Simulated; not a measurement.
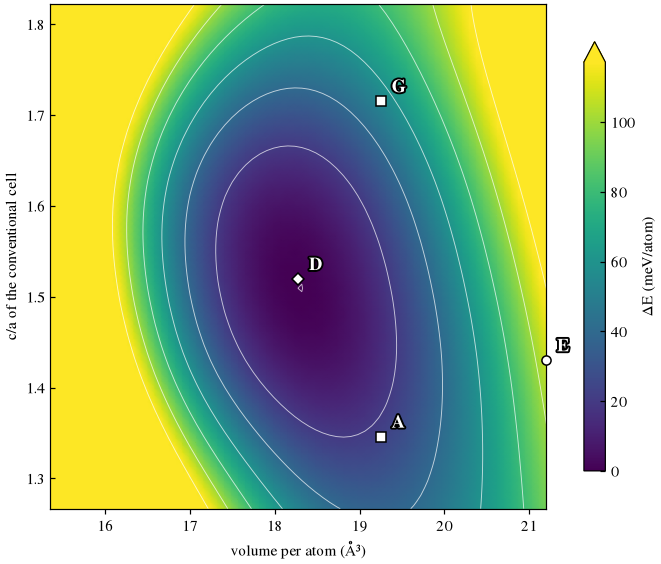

CdAu (P-6m2, No. 187; 2 atoms in the cell). The energy is mapped over volume and the cell's shape. The first coordinate is: volume per atom; the second: c/a of the conventional cell. Nothing is relaxed (symmetry fixes all fractional coordinates). Grid: 7 × 7 points. Points are written as (first, second). All energies are given in meV/atom relative to the lowest grid point. All numbers below come from DFT PBEsol, scalar-relativistic, plane waves, PAW. Settings: cutoff 420 eV, k-mesh 18×18×12 in the order of the run's cell vectors, gaussian smearing 0.15 eV, no spin polarisation.

In the figure: a smooth colour map with a few white contour lines, one colour for all values above the top of the scale, lettered points. Between grid points the surface is interpolated.

### Is E the lowest point of the computed grid?

No. E lies 108 meV/atom above the lowest grid point, which is at (18.28 Å³, 1.519).

### Rank the lettered points by energy, lowest first.

D (0 meV/atom), A (23 meV/atom), G (54 meV/atom), E (108 meV/atom).

### What kind of point is each of D, G: minimum, saddle, maximum or slope?

D: minimum; G: on a slope. (In these two coordinates alone; a stationary point may lie a little off the grid point.)

Run time: the run behind this (2 atoms in its input) took 7.2 min on one thread of Intel Xeon Gold 6455B (Sapphire Rapids). The command was `dft run input.yaml --threads 1 --pin off --max-ram 2048MiB --backend cpu --events-out ev --progress --plain --runs-dir out`. The host was shared with other jobs. The program was a development build.
